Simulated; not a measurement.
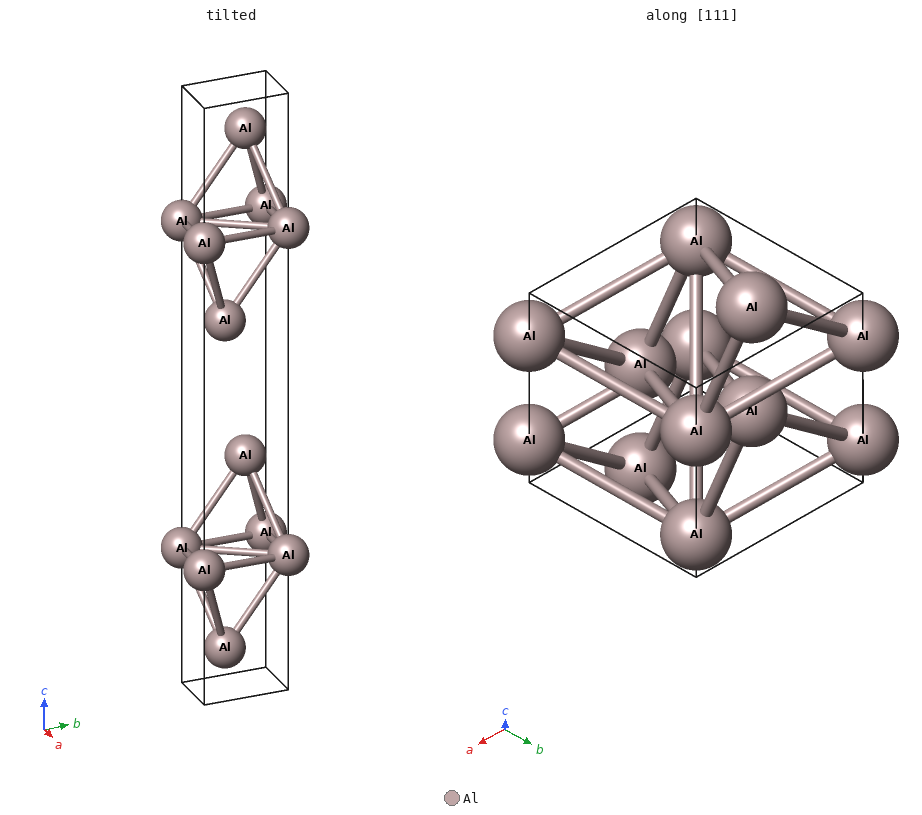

Drawn in the ball-and-stick manner and seen slightly off an axis and along [111]. The edges of the conventional unit cell are marked. Cell: a = 2.862 Å, b = 2.862 Å, c = 15.523 Å, α = 90.00°, β = 90.00°, γ = 120.00°.

- The element is aluminium.
- The atoms follow space group P-3m1 (No. 164); the Bravais lattice is primitive hexagonal.
- The cell holds six atoms.
- Al takes three kinds of site: 2d with nine Al at about 2.9 Å; 2c with twelve Al in a cuboctahedral arrangement at about 2.9 Å; 2d with twelve Al in a cuboctahedral arrangement at about 2.9 Å.
- The contacts within bonding distance build Al layers parallel to (001).

Its origin is a structure as deposited in the Crystallography Open Database. The crystal was then opened or pressed together across a cut. It went into a calculation with the program.

The PBE single point behind this (6 atoms in its input) needed 7.4 s of wall time on 2 threads of Arm Neoverse V1, with a peak memory of 0.47 GiB. The host was shared, so the time is rough. The program was a development build.
